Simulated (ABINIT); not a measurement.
System: BiTeBr, space group P3m1 (No. 156), 3 atoms in the cell.

```
Bi Te Br
1.0
     4.30963    0.00000    0.00000
    -2.15481    3.73224    0.00000
     0.00000    0.00000    6.80777
Bi Te Br
1 1 1
Direct
  0.00000 0.00000 0.00615
  0.33333 0.66667 0.26093
  0.66667 0.33333 0.73292
```

Level of theory: LDA, JTH PAW LDA v2.0, no spin polarisation, no spin-orbit coupling, 7×7×4 k mesh, 816 eV cutoff, Fermi-Dirac smearing of 0.05 eV; code ABINIT 10.8.3 (patched build).

What does the calculation give for the electronic structure? The path is Γ–M–K–Γ–A–L–H–A.

A semiconductor. The gap along this path is 1.11 eV, from the valence-band top between A and L to the conduction-band bottom at A; the smallest direct gap, at A, is only slightly larger at 1.16 eV. At A the top valence band lies only 0.05 eV lower. The top valence band spans 1.1 eV and the lowest conduction band 2.1 eV. The direct gaps are 1.16 eV at A, 2.49 eV at M and 3.58 eV at L.

Spin-orbit coupling is left out, which matters for Bi, Te and Br. The cell is a database's computed one.

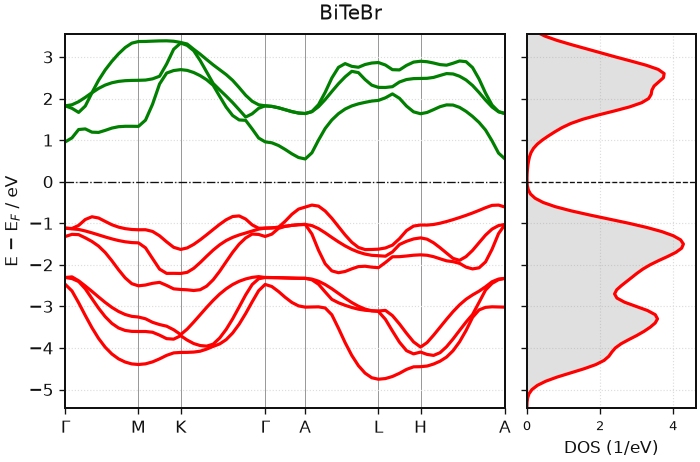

Band structure and density of states. Energies are counted from the Fermi level. The path runs straight from each named point to the next. The DOS curve is built from the levels of the k mesh with Gaussians 0.55 eV wide, which also blur the band edges; ripples of that width can come from the mesh.

Run time: the LDA band structure behind this (3 atoms in its input) took 74 s (wall time) on 4 MPI ranks of Intel Xeon 6975P-C (Granite Rapids). Launch command: `mpirun --bind-to none -np 4 abinit run.abi > log 2>&1`. The host was shared with other jobs.
